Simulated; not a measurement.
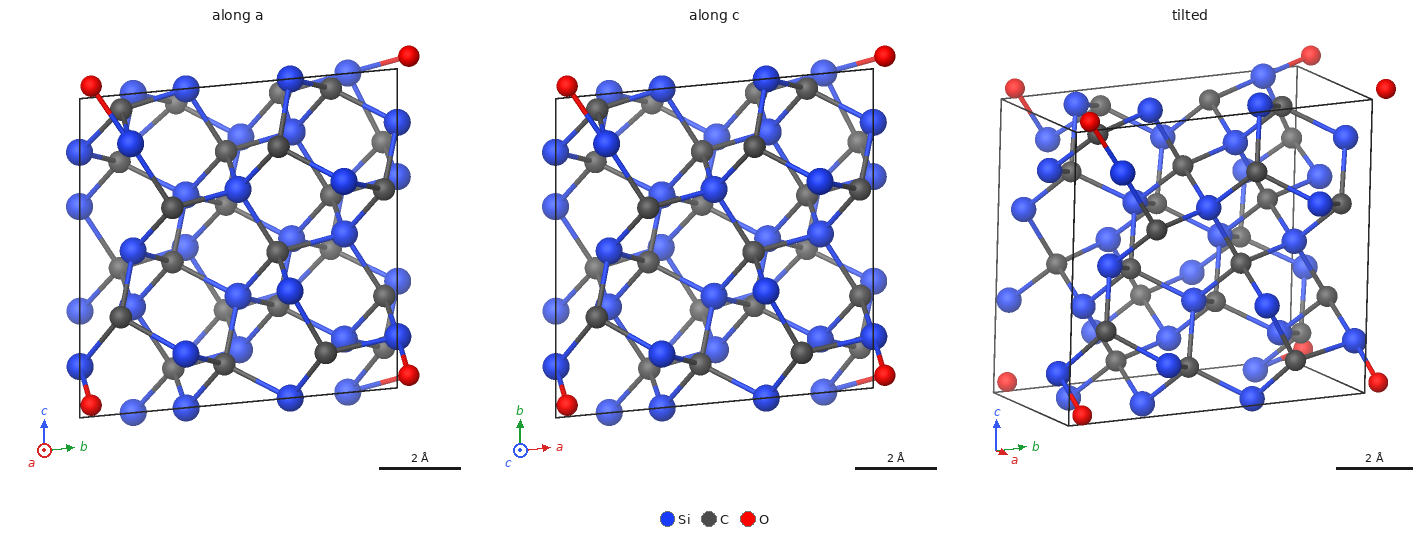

We look at a ball-and-stick model of the crystal along the a axis, along the c axis and slightly off an axis. One simulation cell is framed, with atoms on its boundary repeated.

Notes on the structure:

The formula is Si₂₄C₂₄O. The lattice is rhombohedral (trigonal R) and the space group R3 (No. 146). Atoms per cell: 49 (24 Si, 24 C, 1 O). Around each C lie four Si in a distorted tetrahedral arrangement at about 1.8 to 2.0 Å. O is linked to three Si in a trigonal pyramidal arrangement at about 1.8 Å. Taking every contact within bonding distance, one finds Si 4 to 5 (mean 4.1). The bonds build a three-dimensional framework.

Provenance: a structure listed in the Materials Project, repeated into a supercell with a point defect put in. The atoms were relaxed in a fixed cell with the program, DFT PBE, scalar-relativistic, plane waves, PAW.

Run time: the PBE relaxation behind this (49 atoms in its input) took 4.1 min of wall time on 4 threads of Arm Neoverse V2, with a peak memory of 2 GiB. The host was shared with other jobs. The program was a development build.
